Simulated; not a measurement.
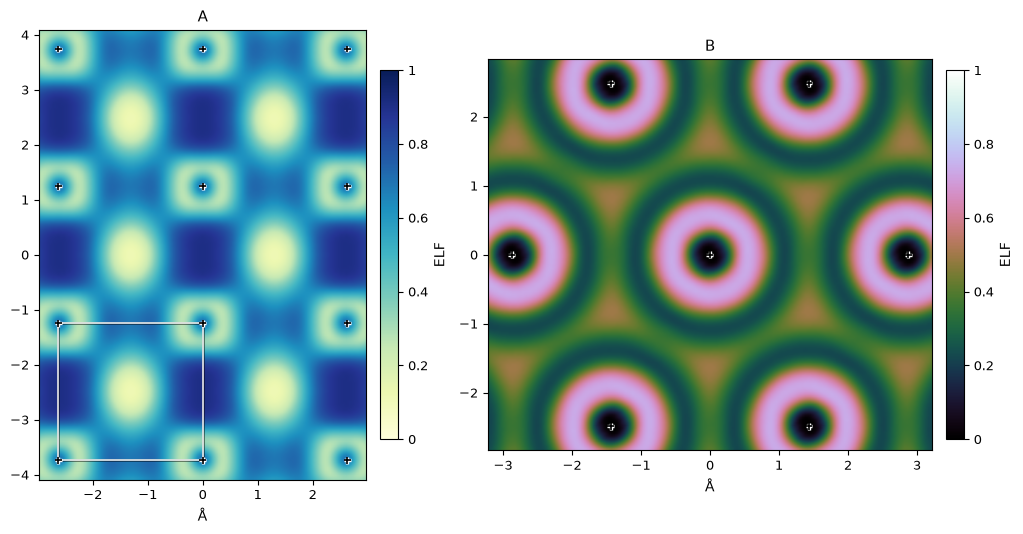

The electron localisation function of 2 systems, each on a plane through atoms (crosses mark nuclei in the plane).

Theory: DFT r2SCAN, scalar-relativistic, plane waves, PAW.

System 1: W, the (001) plane of the calculation cell. Space group Fm-3m; computed pressure about −9 GPa in this cell.

System 2: Si, the (010) plane of the conventional cell. Space group P6/mmm; a cell that goes back to a database of computed crystals (as listed there, or changed since), not necessarily the ambient phase.

> Match each panel to its system.

Panel A is system 2, Si: the plane holds Si. Si–Si (2.49 Å): the ELF peaks at about 0.90 between the atoms. Panel B is system 1, W: the plane holds W. W–W (2.87 Å): the ELF is about 0.35 at the midpoint.

Wall times: r2SCAN cell relaxation, 23 s on one thread; r2SCAN single point (6 atoms), 46 s on 2 threads. They ran on Arm Neoverse V2. The times give a sense of scale, and aren't a controlled comparison. The hosts were shared with other jobs. The program was a development build.
